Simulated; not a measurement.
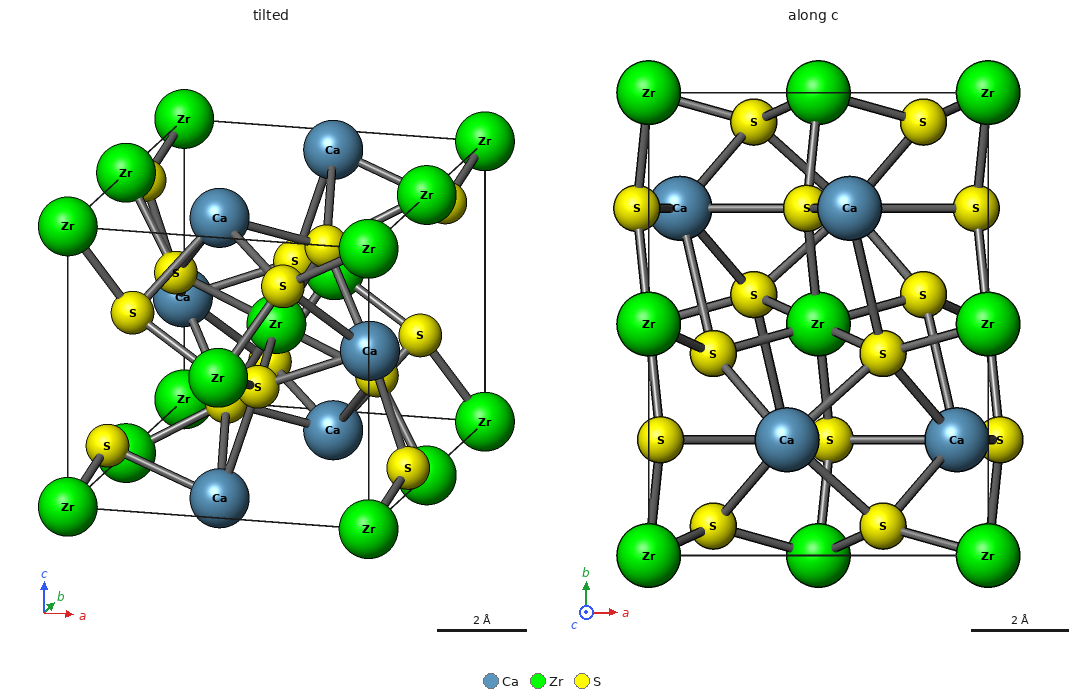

Ball-and-stick drawing of the structure, looking slightly off an axis and along the c axis. The parallelepiped is the conventional unit cell.

CaZrS3, space group Pnma (No. 62), a = 7.055 Å, b = 9.622 Å, c = 6.557 Å, α = 90.00°, β = 90.00°, γ = 90.00°. Provenance: a structure listed in the Materials Project. Earlier steps of the study, as a rule a relaxation of our own, may have changed the cell and positions, so they can lie some per cent off the listed ones. A calculation with the program used it as input.

This one geometry was computed with an electronic-structure code (DFT, plane waves, PAW) at five levels of theory: PBE0, PBE with spin-orbit coupling, PBE, r2SCAN and HSE06. It was relaxed beforehand with r2SCAN.

Question: How does the band gap change with the level of theory?

Answer: PBE with spin-orbit coupling: a gap of 1.21 eV, direct; PBE: a gap of 1.23 eV, direct; r2SCAN: a gap of 1.55 eV, direct; HSE06: a gap of 2.01 eV, direct; PBE0: a gap of 2.69 eV, direct.

Question: Collect the results in a table.

Answer:
| level | cutoff (eV) | k-mesh of the run's cell | gap (eV) | pressure (GPa) |
| --- | --- | --- | --- | --- |
| PBE0 | 420 | 2×2×2 | 2.69 | -0.5 |
| PBE with spin-orbit coupling | 420 | 4×4×4 | 1.21 | 0.5 |
| PBE | 420 | 4×4×4 | 1.23 | 0.5 |
| r2SCAN | 500 | 4×4×4 | 1.55 | 0.0 |
| HSE06 | 420 | 2×2×2 | 2.01 | -0.5 |

Gaps are taken on the k-mesh, the band path or extra points of each run.

Run times: 5 timed runs behind this (inputs of 20 atoms) took 14 to 94 s of wall time each (median 25 s), on one NVIDIA H100 GPU, with 2 threads of AMD EPYC 7R13 (Zen 3). Of these: PBE band structure, 14 s; r2SCAN single point, 25 s; HSE06 single point, 92 s; PBE0 single point, 94 s. This isn't a like-for-like benchmark. The hosts were shared, and the program was a development build.
